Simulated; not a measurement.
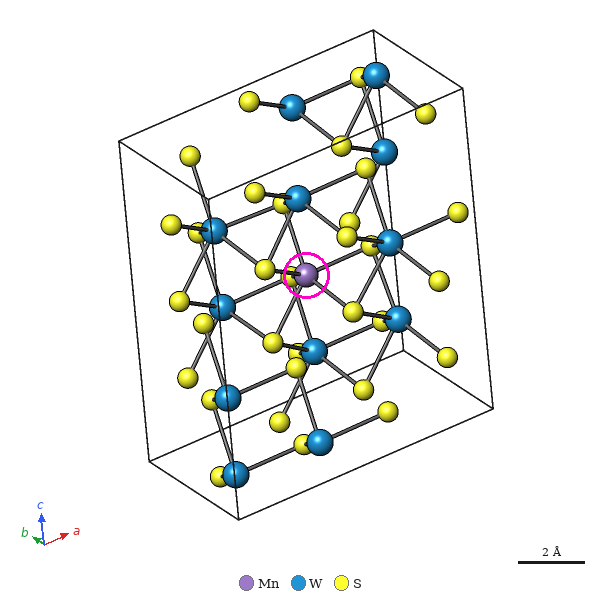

The crystal in a ball-and-stick representation, seen slightly off an axis. The lines enclose the supercell; boundary atoms appear with their images. The host is WS2, in a cell of 39 sites, and the cell carries a charge of +1. A ring marks the defect's site.

### Name the defect and give its surroundings.

Manganese on a tungsten site (a substitutional impurity). It is bonded to six S in a trigonal prismatic arrangement at about 2.3 Å. Some metal-metal contacts may not be counted.

Run with an electronic-structure code, DFT PBE, scalar-relativistic, plane waves, PAW and these settings: a 420 eV plane-wave basis, k-point mesh 2×2×2, Gaussian smearing of 0.01 eV, collinear spins.

### Does the calculation give a net moment?

No net moment in this solution.

The atoms were relaxed in the host's cell with DFT PBE, scalar-relativistic, plane waves, PAW.

The PBE relaxation behind this (39 atoms in its input) needed 4.1 min of wall time on 4 threads of Intel Xeon 6975P-C (Granite Rapids), with a peak memory of 3.9 GiB. The machine was shared, so the time is rough. The program was a development build.
